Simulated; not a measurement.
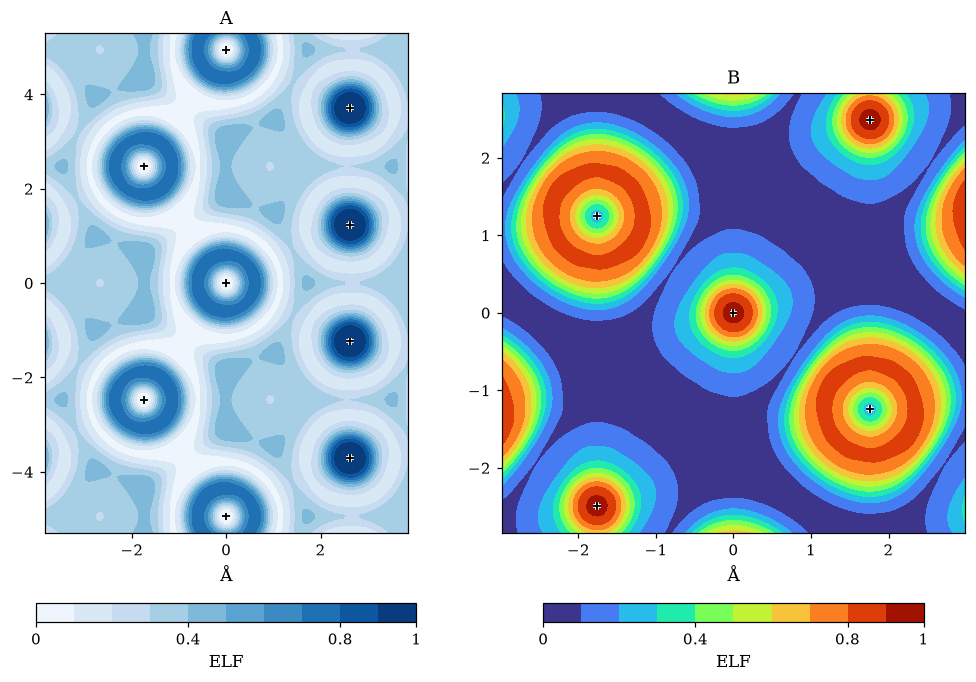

The ELF of 2 systems, each on a plane through atoms (crosses mark nuclei in the plane).

Computed with DFT, PAW plane waves, r2SCAN.

System 1: ScCo₂, the (101) plane of the conventional cell. Space group Fd-3m; computed pressure about −13 GPa in this cell; computed without spin polarisation.

System 2: CuO, the (011̄) plane of the calculation cell. Space group Fm-3m; built by placing these elements on a known structure type; computed pressure about −15 GPa in this cell; not the lowest SCF solution found, which lies 30 meV/atom lower; spin-polarised.

Which map belongs to which system?

Panel A is system 1, ScCo₂: the plane holds Sc and Co. Co–Co (2.47 Å): the ELF is about 0.30 at the midpoint; no shared electron pair shows on this line. Panel B is system 2, CuO: the plane holds Cu and O. Cu–O (2.16 Å): the ELF peaks at about 0.80 in the valence shell of O, 0.6 Å from its nucleus, and is about 0.15 at the midpoint (no shared electron pair shows on this line).

Of two timed runs behind this (inputs of 4 to 6 atoms), the shorter took 80 s of wall time and the longer 1.9 min, on one thread (processor not recorded). The program was a development build.
